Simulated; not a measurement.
# CdI2: the cost of one run

Method: DFT PBE+D3(BJ), scalar-relativistic, plane waves, PAW.

## (1) The structure to begin with

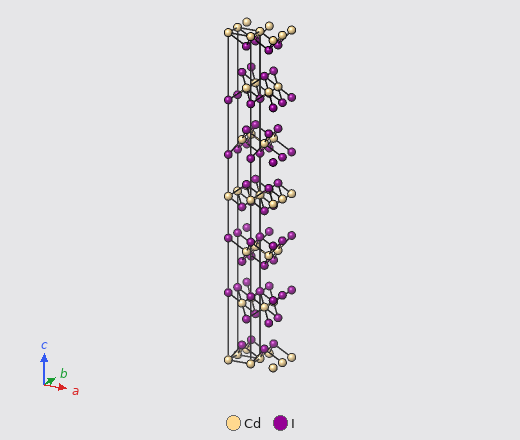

The starting structure, seen slightly off an axis (cadmium orange, iodine purple). 2×2×1 cells are drawn. Atoms on the faces are drawn again on the opposite ones. The cell drawn here is the conventional one.

Structure file:

```cif
data_structure
_symmetry_space_group_name_H-M 'R-3m:H'
_symmetry_Int_Tables_number 166
_cell_length_a 4.2958
_cell_length_b 4.2958
_cell_length_c 43.7998
_cell_angle_alpha 90.000
_cell_angle_beta 90.000
_cell_angle_gamma 120.000
_cell_volume 699.98
loop_
_atom_site_label
_atom_site_type_symbol
_atom_site_symmetry_multiplicity
_atom_site_Wyckoff_symbol
_atom_site_fract_x
_atom_site_fract_y
_atom_site_fract_z
_atom_site_occupancy
Cd1 Cd 3 a 0.00000 0.00000 0.00000 1
Cd2 Cd 3 b 0.33333 0.66667 0.16667 1
I1 I 6 c 0.66667 0.33333 0.12756 1
I2 I 6 c 0.33333 0.66667 0.03911 1
```

Source of the structure: the Materials Project (structure only).

(A quick probe on a coarse mesh, which set the mesh and smearing, is not shown.)

## (3) Relaxing cell and atoms

File input.yaml:

```yaml
crystal:
  lattice:
    - [2.1478855985, 1.2400823285, 14.5999310998]
    - [-2.1478855985, 1.2400823285, 14.5999310998]
    - [0.0, -2.4801646569, 14.5999310998]
  atoms:
    - { symbol: Cd, position: [0.0, 0.0, 0.0] }
    - { symbol: Cd, position: [0.5, 0.5, 0.5] }
    - { symbol: I, position: [0.79422406, 0.79422406, 0.79422406] }
    - { symbol: I, position: [0.37244373, 0.37244373, 0.37244373] }
    - { symbol: I, position: [0.20577594, 0.20577594, 0.20577594] }
    - { symbol: I, position: [0.62755627, 0.62755627, 0.62755627] }
basis:
  ecutwfc: 420
kpoints:
  mp_grid: { grid: [9, 9, 9] }
hamiltonian:
  xc: pbe
  dispersion: d3bj
scf:
  occupations: { method: gaussian, width: 0.02 }
output:
  forces: true
  stress: true
  eigenvalues: true
  write_density: true
  write_potential: true
  elf: true
  volumetric_format: npy
relax:
  adjacent_minimum: "off"
  f_tol: 0.005
  max_steps: 80
  cell: { stress_tol: 0.05 }
```

Launch:

```
$ dft run input.yaml --threads 1 --pin off --max-ram 3072MiB --backend cpu --events-out ev --progress --plain --runs-dir out
```

Q: Estimate wall time and peak memory on 1 thread of an x86-64 CPU, shared host.

About 3.7 min, with a peak of 1.1 GiB.
